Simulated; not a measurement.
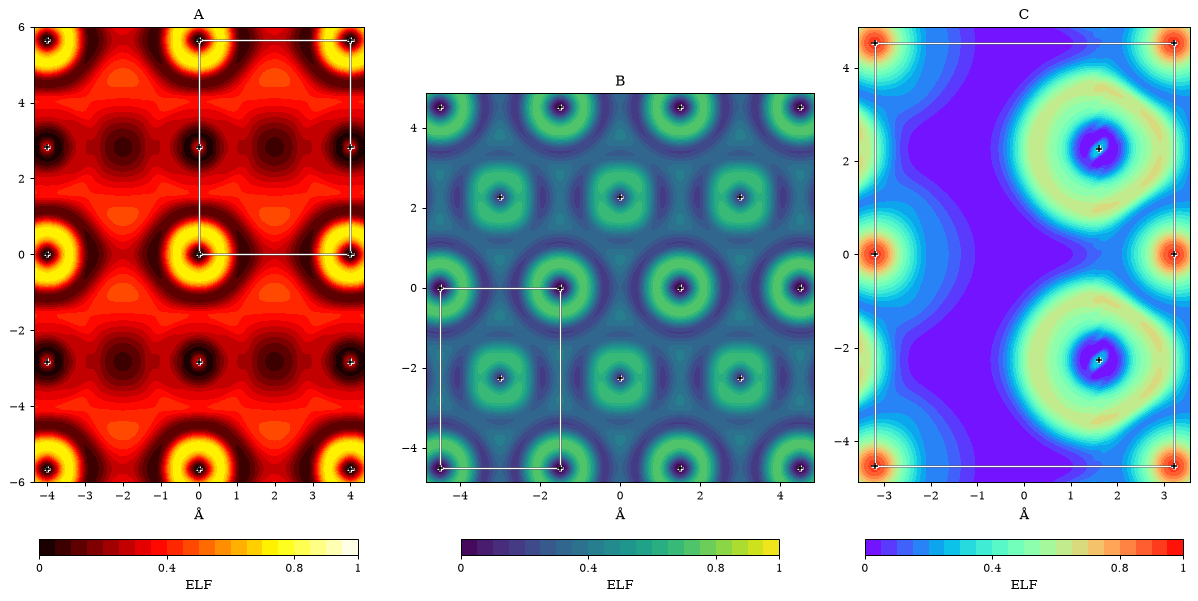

The electron localisation function of 3 systems, each on a plane through atoms (crosses mark nuclei in the plane).

These are results of DFT LDA, scalar-relativistic, plane waves, PAW, not measurements.

System 1: CdTe, the (110) plane of the conventional cell. Space group F-43m.

```yaml
crystal:
  lattice:
    - [6.41000, 0.00000, 0.00000]
    - [0.00000, 0.00000, -6.41000]
    - [0.00000, 6.41000, 0.00000]
  atoms:
    - { symbol: Cd, position: [0.50000, 0.50000, 0.00000] }
    - { symbol: Cd, position: [0.00000, 0.50000, 0.50000] }
    - { symbol: Cd, position: [0.00000, 0.00000, 0.00000] }
    - { symbol: Cd, position: [0.50000, 0.00000, 0.50000] }
    - { symbol: Te, position: [0.75000, 0.75000, 0.25000] }
    - { symbol: Te, position: [0.25000, 0.75000, 0.75000] }
    - { symbol: Te, position: [0.25000, 0.25000, 0.25000] }
    - { symbol: Te, position: [0.75000, 0.25000, 0.75000] }
```

System 2: ScGa₃, the (110) plane of the conventional cell. Space group Pm-3m.

```
CELL_PARAMETERS angstrom
3.99908 0.00000 0.00000
0.00000 3.99908 0.00000
0.00000 0.00000 3.99908
ATOMIC_POSITIONS crystal
Sc 0.00000 0.00000 0.00000
Ga 0.00000 0.50000 0.50000
Ga 0.50000 0.00000 0.50000
Ga 0.50000 0.50000 0.00000
```

System 3: TaRu, the (101̄) plane of the conventional cell. Space group P4/mmm; computed without spin polarisation.

Q: Match each panel to its system.

A: Panel A is system 2, ScGa₃: the plane holds Sc and Ga. Sc–Ga (2.83 Å): the ELF is about 0.25 at the midpoint: no shared electron pair shows on this line. Panel B is system 3, TaRu: the plane holds Ta and Ru. Ta–Ru (2.71 Å): the ELF is about 0.30 at the midpoint; no localised pair shows between them. Panel C is system 1, CdTe: the plane holds Cd and Te. Cd–Te (2.78 Å): the ELF is about 0.50 at the midpoint and 0.20 at its lowest between the atoms.

Time and hardware: 3 timed runs behind this (LDA cell relaxation; inputs of 2 to 4 atoms) took 19 to 27 s of wall time each, on one thread of AMD EPYC 7571 or Arm Neoverse V2. Launch command: `dft run input.yaml --threads 1 --pin off --max-ram 3072MiB --backend cpu --events-out ev --progress --plain --runs-dir out`. The hosts were shared, so the times are rough. The program was a development build.
